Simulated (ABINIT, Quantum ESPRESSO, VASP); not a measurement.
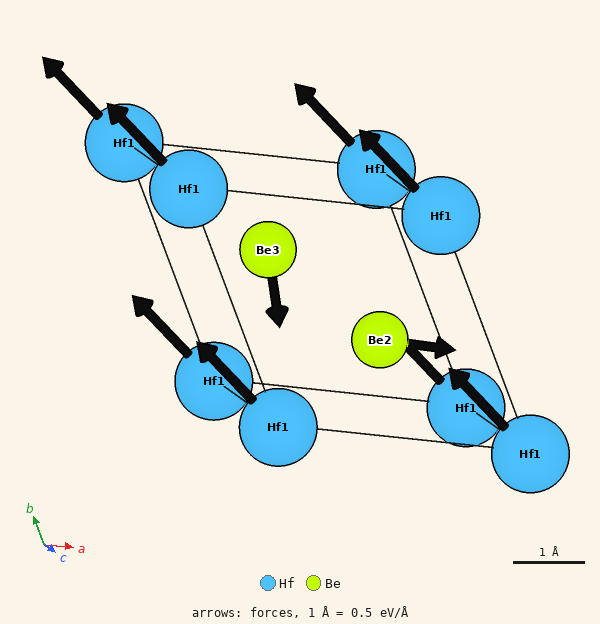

HfBe₂ (3 atoms) with its atoms moved off their places at random, by some hundredths of an ångström. The arrows are the forces from ABINIT (JTH PAW PBE v2.0). The parent cell is a structure listed in the Materials Project. It needn't be the stable form of this composition.

```
Hf Be
1.0
     3.77950    0.00000    0.00000
    -1.88975    3.27314    0.00000
     0.00000    0.00000    3.16996
Hf Be
1 2
Direct
  0.99885 0.98827 0.99568
  0.65217 0.33146 0.49347
  0.32917 0.67454 0.49961
```

The same cell was run in three programs or potential sets. Alike in all runs: functional PBE; k mesh 8 × 8 × 8 on the run's cell of 3 atoms; occupations fermi-dirac, width 0.05 eV; no spin polarisation; no spin-orbit coupling. The table gives the size of the force on each atom, with the net force on the cell removed.

| program | force on Hf1 (eV/Å) | force on Be2 (eV/Å) | force on Be3 (eV/Å) |
| --- | --- | --- | --- |
| ABINIT (JTH PAW PBE v2.0) | 0.651 | 0.366 | 0.432 |
| Quantum ESPRESSO (SSSP 1.3 efficiency) | 0.657 | 0.366 | 0.441 |
| VASP (PBE potentials, release 64 Hf_pv, Be) | ? | ? | ? |

### What does VASP (PBE potentials, release 64 Hf_pv, Be) give?

0.650 eV/Å on Hf1, 0.363 eV/Å on Be2 and 0.437 eV/Å on Be3. The medians of the other rows are 0.654, 0.366, 0.436 eV/Å.

### How well do the programs agree?

The force on Hf1, the largest, spans 0.650 to 0.657 eV/Å. Against the median force vectors, the rows deviate by 0.004 eV/Å rms as a rule and by 0.006 eV/Å at most. With one functional throughout, the spread comes from potentials, basis sets and numerical settings. Deviations count direction as well as size.

Wall-clock times with 3 atoms in the input: PBE single point in Quantum ESPRESSO, 2.2 min on one thread of Arm Neoverse V1. The times give a sense of scale. The hosts were shared with other jobs, which can slow a run. The version of Quantum ESPRESSO was 7.5.
